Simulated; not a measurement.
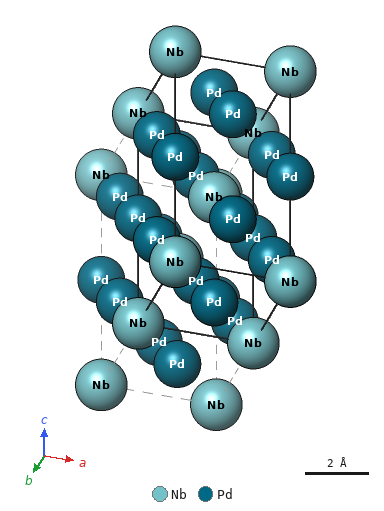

Spheres-only representation of a periodic structure, projected from a general direction. The structure is repeated 1×2×1 times; solid lines mark one conventional unit cell. Cell: a = 3.870 Å, b = 3.870 Å, c = 7.960 Å, α = 90.00°, β = 90.00°, γ = 90.00°.

It has the composition NbPd3. The structure has I4/mmm (No. 139) symmetry and a body-centred tetragonal lattice. Atoms per cell: 8 (2 Nb, 6 Pd). Each Nb atom is coordinated by twelve Pd in a cuboctahedral arrangement at about 2.7 Å. Each Pd has eight Pd and four Nb in a cuboctahedral arrangement (about 2.8 Å to Pd, 2.8 Å to Nb).

Its origin is a structure as deposited in the Crystallography Open Database. Earlier steps of the study, as a rule a relaxation of our own, may have changed the cell and positions, so they can lie some per cent off the listed ones. It was run through an electronic-structure code as a DFT input.

At this level of theory the run's own cell isn't at rest (compressed, at 6 GPa), so its distances can differ from those at equilibrium, the more so the softer the solid.

Run time: a run of the r2SCAN single point behind this (4 atoms in its input) took 22 min of wall time on 4 threads of Arm Neoverse V1, with a peak memory of 2.2 GiB. The host was shared, so the time is rough. The program was a development build.
